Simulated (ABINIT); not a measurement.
## Phonons q calculation of CuAu3 (part 2 of 3)

CuAu3 (Pm-3m, 4 atoms in the cell); Kohn-Sham DFT of a periodic cell, PBEsol, unnamed-code PAW PBE default generated set, frozen core, no spin polarisation (ABINIT 10.8.3); cutoff 380.96 eV, 6×6×6 k-mesh, fermi-dirac of 0.136 eV. The structure derives from an entry of the Crystallography Open Database.

Geometry of the input (Å; fractional positions):
```
3.9800  0.0000  0.0000
0.0000  3.9800  0.0000
0.0000  0.0000  3.9800
Au 0.5000  0.5000  0.0000
Au 0.5000  0.0000  0.5000
Au 0.0000  0.5000  0.5000
Cu 0.0000  0.0000  0.0000
```

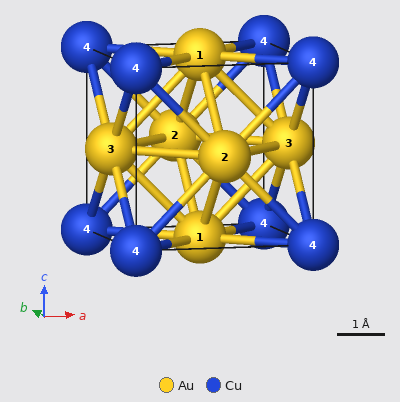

*The structure (ball-and-stick view of the cell of the calculation, seen slightly off an axis; atoms are numbered from 1 in the order of the input). An atom can appear more than once, as a periodic image.*

What the program printed, continued
```
 Fine grid specifications (used for densities):

 getcut: wavevector=  0.5000  0.5000  0.0000  ngfft=  40  40  40
         ecut(hartree)=     28.000   => boxcut(ratio)=   2.17762
--------------------------------------------------------------------------------

 ==>  initialize data related to q vector <==

 The list of irreducible perturbations for this q vector is:
    1)    idir= 1    ipert=   1
    2)    idir= 3    ipert=   1
    3)    idir= 1    ipert=   2
    4)    idir= 2    ipert=   2
    5)    idir= 3    ipert=   2
    6)    idir= 1    ipert=   4
    7)    idir= 3    ipert=   4

================================================================================

 The perturbation idir=   2  ipert=   1 is
 symmetric of a previously calculated perturbation.
 So, its SCF calculation is not needed.

 The perturbation idir=   1  ipert=   3 is
 symmetric of a previously calculated perturbation.
 So, its SCF calculation is not needed.

 The perturbation idir=   2  ipert=   3 is
 symmetric of a previously calculated perturbation.
 So, its SCF calculation is not needed.

 The perturbation idir=   3  ipert=   3 is
 symmetric of a previously calculated perturbation.
 So, its SCF calculation is not needed.

 The perturbation idir=   2  ipert=   4 is
 symmetric of a previously calculated perturbation.
 So, its SCF calculation is not needed.

--------------------------------------------------------------------------------
 Perturbation wavevector (in red.coord.)   0.500000  0.500000  0.000000
 Perturbation : displacement of atom   1   along direction   1
 Found     2 symmetries that leave the perturbation invariant.
 symkpt : the number of k-points, thanks to the symmetries,
 is reduced to   144 .

--------------------------------------------------------------------------------

--------------------------------------------------------------------------------

 dfpt_looppert : total number of electrons, from k and k+q
  fully or partially occupied states are    7.600000E+01 and    7.600000E+01.
 Initialisation of the first-order wave-functions :
  ireadwf=   0

--- !BeginCycle
iteration_state: {dtset: 2, }
solver: {iscf: 7, nstep: 80, nline: 4, wfoptalg: 10, }
tolerances: {tolvrs: 1.00E-08, }
...

     iter   2DEtotal(Ha)        deltaE(Ha) residm    vres2
-ETOT  1   18784.446167972      1.585E+04 8.700E+02 9.982E+07
 ETOT  2   423.14689717741     -1.836E+04 3.469E+02 7.255E+05
 ETOT  3   241.85923105508     -1.813E+02 1.153E+02 9.824E+05
 ETOT  4   4.2385885927807     -2.376E+02 3.594E+01 1.167E+04
 ETOT  5   1.8192677769071     -2.419E+00 2.939E+01 1.719E+03
 ETOT  6   1.4329461513704     -3.863E-01 1.462E+01 2.097E+02
 ETOT  7   1.3677415891453     -6.520E-02 1.260E+01 3.635E+01
 ETOT  8   1.3530148391584     -1.473E-02 6.403E+00 4.670E+00
 ETOT  9   1.3510625416830     -1.952E-03 4.841E+00 3.495E-02
 ETOT 10   1.3510619398604     -6.018E-07 2.969E+00 2.341E-02
 ETOT 11   1.3510540546650     -7.885E-06 2.462E+00 1.630E-04
 ETOT 12   1.3510540092717     -4.539E-08 2.528E+00 4.235E-05
 ETOT 13   1.3510539933323     -1.594E-08 1.284E+00 6.193E-06
 ETOT 14   1.3510539906766     -2.656E-09 1.259E+00 7.013E-07
 ETOT 15   1.3510539906507     -2.592E-11 7.987E-01 1.049E-06
 ETOT 16   1.3510539901641     -4.866E-10 5.881E-01 3.881E-09

 At SCF step   16       vres2   =  3.88E-09 < tolvrs=  1.00E-08 =>converged.
================================================================================

 ----iterations are completed or convergence reached----

 Mean square residual over all n,k,spin=   19.650E-05; max=  58.814E-02

 2DEtotal=    0.1351053990E+01 Ha. Also 2DEtotal=    0.367640519655E+02 eV
    (2DErelax=   -2.9317097184E+03 Ha. 2DEnonrelax=    2.9330607723E+03 Ha)
    (  non-var. 2DEtotal :    1.3507363732E+00 Ha)

--------------------------------------------------------------------------------
 Perturbation wavevector (in red.coord.)   0.500000  0.500000  0.000000
 Perturbation : displacement of atom   1   along direction   3
 Found     2 symmetries that leave the perturbation invariant.
 symkpt : the number of k-points, thanks to the symmetries,
 is reduced to   126 .

--------------------------------------------------------------------------------

--------------------------------------------------------------------------------

 dfpt_looppert : total number of electrons, from k and k+q
  fully or partially occupied states are    7.600000E+01 and    7.600000E+01.
 Initialisation of the first-order wave-functions :
  ireadwf=   0

--- !BeginCycle
iteration_state: {dtset: 2, }
solver: {iscf: 7, nstep: 80, nline: 4, wfoptalg: 10, }
tolerances: {tolvrs: 1.00E-08, }
...

     iter   2DEtotal(Ha)        deltaE(Ha) residm    vres2
-ETOT  1   6639.7426405578      3.916E+03 1.125E+02 1.436E+07
 ETOT  2   35.187787739173     -6.605E+03 5.797E+01 7.614E+04
 ETOT  3   4.1421807589666     -3.105E+01 4.786E+00 3.341E+03
 ETOT  4   3.3380966886296     -8.041E-01 2.151E+00 5.374E+01
 ETOT  5   3.3101079241877     -2.799E-02 1.672E+00 1.623E+01
 ETOT  6   3.3060576313099     -4.050E-03 1.170E+00 2.083E+00
 ETOT  7   3.3048264858188     -1.231E-03 8.572E-01 3.460E-02
 ETOT  8   3.3048063218583     -2.016E-05 7.489E-01 5.322E-03
 ETOT  9   3.3048051770664     -1.145E-06 5.657E-01 1.350E-03
 ETOT 10   3.3048047362907     -4.408E-07 5.422E-01 9.836E-05
 ETOT 11   3.3048046962120     -4.008E-08 4.108E-01 1.928E-06
 ETOT 12   3.3048046955763     -6.357E-10 4.058E-01 5.732E-07
 ETOT 13   3.3048046953898     -1.864E-10 3.073E-01 6.227E-08
 ETOT 14   3.3048046951779     -2.119E-10 3.100E-01 2.179E-09

 At SCF step   14       vres2   =  2.18E-09 < tolvrs=  1.00E-08 =>converged.
================================================================================

 ----iterations are completed or convergence reached----

 Mean square residual over all n,k,spin=   20.487E-05; max=  31.001E-02

 2DEtotal=    0.3304804695E+01 Ha. Also 2DEtotal=    0.899283170280E+02 eV
    (2DErelax=   -2.7201480349E+03 Ha. 2DEnonrelax=    2.7234528396E+03 Ha)
    (  non-var. 2DEtotal :    3.3046107818E+00 Ha)

--------------------------------------------------------------------------------
 Perturbation wavevector (in red.coord.)   0.500000  0.500000  0.000000
 Perturbation : displacement of atom   2   along direction   1
 Found     2 symmetries that leave the perturbation invariant.
 symkpt : the number of k-points, thanks to the symmetries,
 is reduced to   144 .

--------------------------------------------------------------------------------

--------------------------------------------------------------------------------

 dfpt_looppert : total number of electrons, from k and k+q
  fully or partially occupied states are    7.600000E+01 and    7.600000E+01.
 Initialisation of the first-order wave-functions :
  ireadwf=   0

--- !BeginCycle
iteration_state: {dtset: 2, }
solver: {iscf: 7, nstep: 80, nline: 4, wfoptalg: 10, }
tolerances: {tolvrs: 1.00E-08, }
...

     iter   2DEtotal(Ha)        deltaE(Ha) residm    vres2
-ETOT  1   22051.049618451      1.912E+04 1.709E+02 1.161E+08
 ETOT  2   13401.686919255     -8.649E+03 1.175E+02 1.796E+07
 ETOT  3   34964.249511422      2.156E+04 3.960E+01 5.945E+07
 ETOT  4   21.866102710109     -3.494E+04 2.719E+01 2.285E+04
 ETOT  5   2.4301756361527     -1.944E+01 2.195E+00 3.271E+03
 ETOT  6   3.9435208665280      1.513E+00 7.207E-01 4.629E+03
 ETOT  7   1.5703713479710     -2.373E+00 3.877E-01 2.292E+01
 ETOT  8   1.5602525584112     -1.012E-02 1.684E-01 6.399E+00
 ETOT  9   1.5581832243100     -2.069E-03 8.377E-02 1.342E+00
 ETOT 10   1.5574587848208     -7.244E-04 5.515E-02 3.820E-02
 ETOT 11   1.5574370731027     -2.171E-05 1.891E-02 3.499E-03
 ETOT 12   1.5574406289250      3.556E-06 1.793E-02 1.010E-02
 ETOT 13   1.5574358308348     -4.798E-06 4.684E-03 1.382E-04
 ETOT 14   1.5574357743929     -5.644E-08 5.782E-03 2.936E-06
 ETOT 15   1.5574357730000     -1.393E-09 1.380E-03 5.551E-08
 ETOT 16   1.5574357729587     -4.138E-11 1.850E-03 2.249E-08
 ETOT 17   1.5574357730796      1.210E-10 4.771E-04 4.613E-10

 At SCF step   17       vres2   =  4.61E-10 < tolvrs=  1.00E-08 =>converged.
================================================================================

 ----iterations are completed or convergence reached----

 Mean square residual over all n,k,spin=   18.612E-08; max=  47.712E-05

 2DEtotal=    0.1557435773E+01 Ha. Also 2DEtotal=    0.423799863746E+02 eV
    (2DErelax=   -2.9314663866E+03 Ha. 2DEnonrelax=    2.9330238223E+03 Ha)
    (  non-var. 2DEtotal :    1.5564833300E+00 Ha)

--------------------------------------------------------------------------------
 Perturbation wavevector (in red.coord.)   0.500000  0.500000  0.000000
 Perturbation : displacement of atom   2   along direction   2
 Found     2 symmetries that leave the perturbation invariant.
 symkpt : the number of k-points, thanks to the symmetries,
 is reduced to   144 .

--------------------------------------------------------------------------------

--------------------------------------------------------------------------------

 dfpt_looppert : total number of electrons, from k and k+q
  fully or partially occupied states are    7.600000E+01 and    7.600000E+01.
 Initialisation of the first-order wave-functions :
  ireadwf=   0

--- !BeginCycle
iteration_state: {dtset: 2, }
solver: {iscf: 7, nstep: 80, nline: 4, wfoptalg: 10, }
tolerances: {tolvrs: 1.00E-08, }
...

     iter   2DEtotal(Ha)        deltaE(Ha) residm    vres2
-ETOT  1   19563.540229647      1.660E+04 4.204E+02 1.051E+08
 ETOT  2   422.75249170571     -1.914E+04 9.413E+01 6.900E+05
 ETOT  3   233.10841952835     -1.896E+02 1.711E+01 9.272E+05
 ETOT  4   7.0061122503418     -2.261E+02 3.582E+00 1.119E+04
 ETOT  5   4.8429349144373     -2.163E+00 7.683E+00 2.021E+03
 ETOT  6   4.3559498489609     -4.870E-01 6.823E-01 7.051E+01
 ETOT  7   4.3430319755631     -1.292E-02 1.157E+00 3.820E+01
 ETOT  8   4.3298971461819     -1.313E-02 2.010E-01 1.523E+01
 ETOT  9   4.3242919245769     -5.605E-03 4.114E-01 5.145E-01
 ETOT 10   4.3241373841226     -1.545E-04 1.151E-01 5.910E-02
 ETOT 11   4.3241156768351     -2.171E-05 2.696E-01 2.522E-04
 ETOT 12   4.3241155762531     -1.006E-07 7.556E-02 3.978E-05
 ETOT 13   4.3241155635261     -1.273E-08 1.774E-01 1.131E-05
 ETOT 14   4.3241155579150     -5.611E-09 5.025E-02 6.928E-07
 ETOT 15   4.3241155579809      6.594E-11 1.281E-01 5.971E-07
 ETOT 16   4.3241155577722     -2.087E-10 3.368E-02 8.283E-08
 ETOT 17   4.3241155577809      8.640E-12 8.562E-02 5.453E-09

 At SCF step   17       vres2   =  5.45E-09 < tolvrs=  1.00E-08 =>converged.
================================================================================

 ----iterations are completed or convergence reached----

 Mean square residual over all n,k,spin=   35.795E-06; max=  85.624E-03

 2DEtotal=    0.4324115558E+01 Ha. Also 2DEtotal=    0.117665178615E+03 eV
    (2DErelax=   -2.9606448735E+03 Ha. 2DEnonrelax=    2.9649689890E+03 Ha)
    (  non-var. 2DEtotal :    4.3239995680E+00 Ha)

--------------------------------------------------------------------------------
 Perturbation wavevector (in red.coord.)   0.500000  0.500000  0.000000
 Perturbation : displacement of atom   2   along direction   3
 The set of symmetries contains only one element for this perturbation.
 symkpt : not enough symmetry to change the number of k points.

--------------------------------------------------------------------------------

--------------------------------------------------------------------------------

 dfpt_looppert : total number of electrons, from k and k+q
  fully or partially occupied states are    7.600000E+01 and    7.600000E+01.
 Initialisation of the first-order wave-functions :
  ireadwf=   0

--- !BeginCycle
iteration_state: {dtset: 2, }
solver: {iscf: 7, nstep: 80, nline: 4, wfoptalg: 10, }
tolerances: {tolvrs: 1.00E-08, }
...

     iter   2DEtotal(Ha)        deltaE(Ha) residm    vres2
-ETOT  1   6661.4582292473      3.969E+03 7.696E+01 1.434E+07
 ETOT  2   32.218797128623     -6.629E+03 2.025E+01 7.604E+04
 ETOT  3   1.5222910039060     -3.070E+01 4.892E+00 3.619E+03
 ETOT  4  0.64930832856906     -8.730E-01 2.143E+00 5.421E+01
 ETOT  5  0.62186097711444     -2.745E-02 3.428E-01 1.819E+01
 ETOT  6  0.61981926296946     -2.042E-03 7.950E-01 6.991E+00
 ETOT  7  0.61569523375372     -4.124E-03 1.393E-01 1.668E-02
 ETOT  8  0.61568816999577     -7.064E-06 4.834E-01 5.771E-03
 ETOT  9  0.61568616365046     -2.006E-06 8.717E-02 4.525E-04
 ETOT 10  0.61568597686571     -1.868E-07 2.991E-01 7.700E-05
 ETOT 11  0.61568594387652     -3.299E-08 5.488E-02 1.139E-05
 ETOT 12  0.61568593752097     -6.355E-09 1.844E-01 1.059E-06
 ETOT 13  0.61568593743912     -8.185E-11 3.496E-02 5.293E-07
 ETOT 14  0.61568593714717     -2.919E-10 1.223E-01 4.089E-09

 At SCF step   14       vres2   =  4.09E-09 < tolvrs=  1.00E-08 =>converged.
================================================================================

 ----iterations are completed or convergence reached----

 Mean square residual over all n,k,spin=   47.433E-06; max=  12.226E-02

 2DEtotal=    0.6156859371E+00 Ha. Also 2DEtotal=    0.167536678419E+02 eV
    (2DErelax=   -2.6914708521E+03 Ha. 2DEnonrelax=    2.6920865380E+03 Ha)
    (  non-var. 2DEtotal :    6.1580590552E-01 Ha)

--------------------------------------------------------------------------------
 Perturbation wavevector (in red.coord.)   0.500000  0.500000  0.000000
 Perturbation : displacement of atom   4   along direction   1
 Found     2 symmetries that leave the perturbation invariant.
 symkpt : the number of k-points, thanks to the symmetries,
 is reduced to   144 .

--------------------------------------------------------------------------------

--------------------------------------------------------------------------------

 dfpt_looppert : total number of electrons, from k and k+q
  fully or partially occupied states are    7.600000E+01 and    7.600000E+01.
 Initialisation of the first-order wave-functions :
  ireadwf=   0

--- !BeginCycle
iteration_state: {dtset: 2, }
solver: {iscf: 7, nstep: 80, nline: 4, wfoptalg: 10, }
tolerances: {tolvrs: 1.00E-08, }
...

     iter   2DEtotal(Ha)        deltaE(Ha) residm    vres2
-ETOT  1   18275.655223326      2.319E+04 5.969E+02 9.970E+07
 ETOT  2   881.66899871467     -1.739E+04 1.310E+02 2.085E+06
 ETOT  3   367.24051887204     -5.144E+02 2.572E+02 1.364E+06
 ETOT  4   7.0334068217042     -3.602E+02 5.512E+01 5.457E+03
 ETOT  5   4.2534289433159     -2.780E+00 3.014E+01 2.256E+03
 ETOT  6   3.8419943575853     -4.114E-01 3.872E+01 4.586E+02
 ETOT  7   3.7312588101111     -1.107E-01 1.646E+01 8.948E+01
 ETOT  8   3.6800485707416     -5.121E-02 1.679E+01 5.324E+00
 ETOT  9   3.6786560659592     -1.393E-03 7.062E+00 1.186E-01
 ETOT 10   3.6786132297628     -4.284E-05 7.075E+00 2.181E-03
 ETOT 11   3.6786127060830     -5.237E-07 3.029E+00 1.084E-03
 ETOT 12   3.6786121046596     -6.014E-07 3.005E+00 9.173E-05
 ETOT 13   3.6786120974310     -7.228E-09 1.312E+00 3.559E-05
 ETOT 14   3.6786120813548     -1.608E-08 1.298E+00 1.180E-06
 ETOT 15   3.6786120809255     -4.320E-10 5.763E-01 4.694E-08
 ETOT 16   3.6786120810492      1.255E-10 5.708E-01 7.798E-09

 At SCF step   16       vres2   =  7.80E-09 < tolvrs=  1.00E-08 =>converged.
================================================================================

 ----iterations are completed or convergence reached----

 Mean square residual over all n,k,spin=   10.675E-05; max=  57.085E-02

 2DEtotal=    0.3678612081E+01 Ha. Also 2DEtotal=    0.100100134187E+03 eV
    (2DErelax=    4.9157975395E+03 Ha. 2DEnonrelax=   -4.9121189274E+03 Ha)
    (  non-var. 2DEtotal :    3.6789221451E+00 Ha)

--------------------------------------------------------------------------------
 Perturbation wavevector (in red.coord.)   0.500000  0.500000  0.000000
 Perturbation : displacement of atom   4   along direction   3
 Found     2 symmetries that leave the perturbation invariant.
 symkpt : the number of k-points, thanks to the symmetries,
 is reduced to   126 .

--------------------------------------------------------------------------------

--------------------------------------------------------------------------------

 dfpt_looppert : total number of electrons, from k and k+q
  fully or partially occupied states are    7.600000E+01 and    7.600000E+01.
 Initialisation of the first-order wave-functions :
  ireadwf=   0

--- !BeginCycle
iteration_state: {dtset: 2, }
solver: {iscf: 7, nstep: 80, nline: 4, wfoptalg: 10, }
tolerances: {tolvrs: 1.00E-08, }
...
```

Run time: the ABINIT run behind this took 31 min of wall time on 4 MPI ranks of Arm Neoverse V2. Launch command: `mpirun --bind-to none -np 4 abinit run.abi > log 2>&1`. The host was shared with other jobs.
